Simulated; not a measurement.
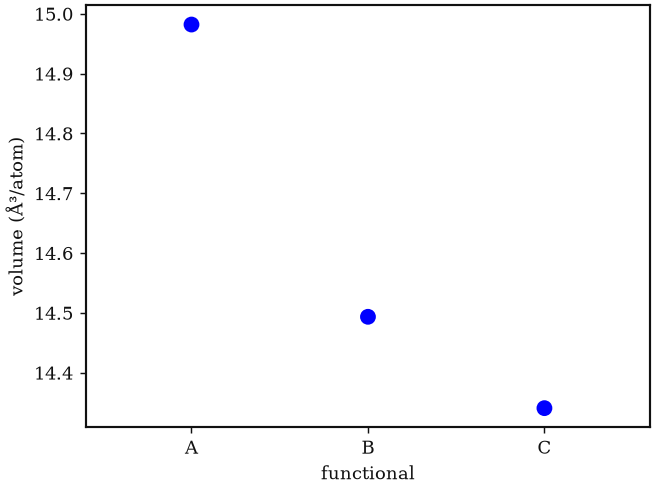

Plotted: volume by functional for Al₃Cu₂, space group P-3m1 (No. 164). The labels are replaced by letters. In alphabetical order the cases are: PBE; PBE+D3(BJ); PBEsol.

The cell holds 5 atoms.

How it was computed, with an electronic-structure code: volume and cell lengths of one structure relaxed by several density functionals; plane waves with PAW datasets, Γ-centred k mesh. All runs: no spin polarisation.

- occupations: Gaussian
- smearing width: 0.1 eV

The space group named is that of the starting cell.

Q: Which letter stands for which functional?

A: A: PBE (15.0 Å³/atom); B: PBEsol (14.5 Å³/atom); C: PBE+D3(BJ) (14.3 Å³/atom).

Run times: 3 of the runs behind this (inputs of 5 atoms) took 40 to 77 s of wall time each, on 1 to 2 threads of Arm Neoverse V1 (where recorded). Some hosts were shared, so the times are rough. The program was a development build.
